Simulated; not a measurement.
Read the following structure.

```yaml
crystal:
  lattice:
    - [4.20009, 0.00000, 0.00000]
    - [-2.10005, 3.63739, 0.00000]
    - [0.00000, 0.00000, 6.49931]
  atoms:
    - { symbol: Zn, position: [0.33333, 0.66667, 0.97703] }
    - { symbol: Zn, position: [0.66667, 0.33333, 0.47703] }
    - { symbol: Se, position: [0.33333, 0.66667, 0.40797] }
    - { symbol: Se, position: [0.66667, 0.33333, 0.90797] }
```

What would you see if this were drawn?

Answer. It has the composition ZnSe. Space group P6_3mc (No. 186), lattice primitive hexagonal. It adopts the structure known as wurtzite. One cell contains 2 Zn, 2 Se, 4 atoms in all. The polyhedra are ZnSe4 tetrahedra; they share corners. The neighbours of Zn are four Se in a distorted tetrahedral arrangement at 2.47 to 2.80 Å. Each Se is bonded to four Zn in a distorted tetrahedral arrangement at 2.47 to 2.80 Å. The bonds build a three-dimensional framework.

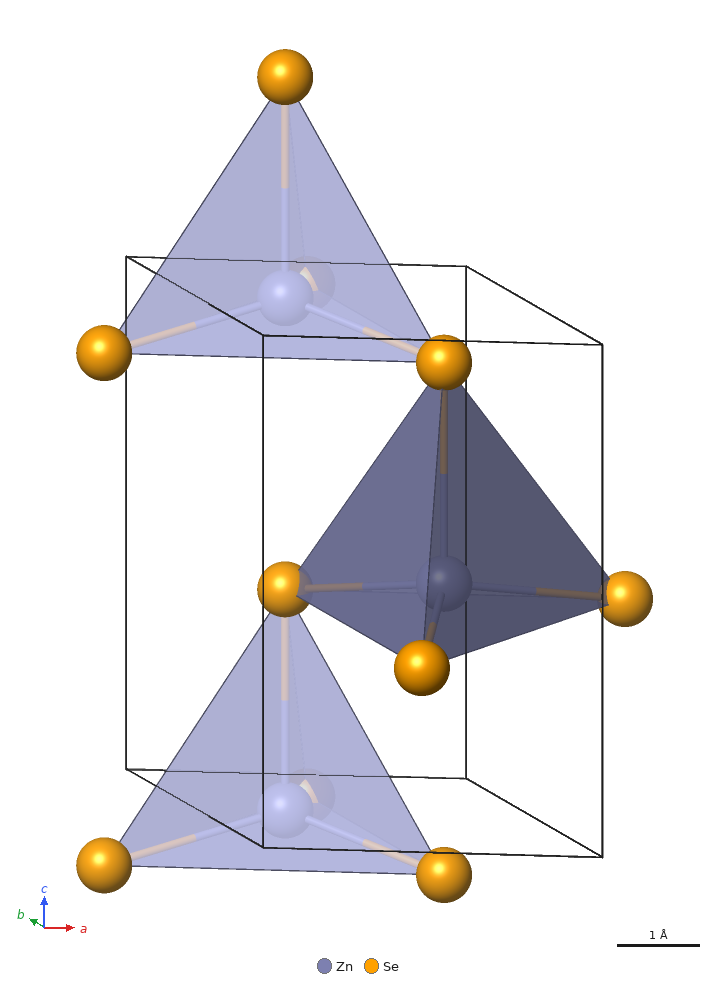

Figure: polyhedral view slightly off an axis. The conventional unit cell is drawn as a box. Some neighbours outside the box are added. Colours: zinc blue, selenium orange.

Source of the structure: a structure as deposited in the Crystallography Open Database. The cell was then strained or its atoms displaced on purpose. The program was used for an electronic-structure calculation on it.

At this level of theory the cell isn't at rest (force components up to 0.6 eV/Å), so its distances can differ from those at equilibrium, the more so the softer the solid.

Run time: the PBE single point behind this (4 atoms in its input) took 12 s of wall time on one thread (processor not recorded). Command: `dft run input.yaml --threads 1 --pin off --max-ram 1331MiB --backend cpu --events-out ev --progress --plain --runs-dir out`. The program was a development build.
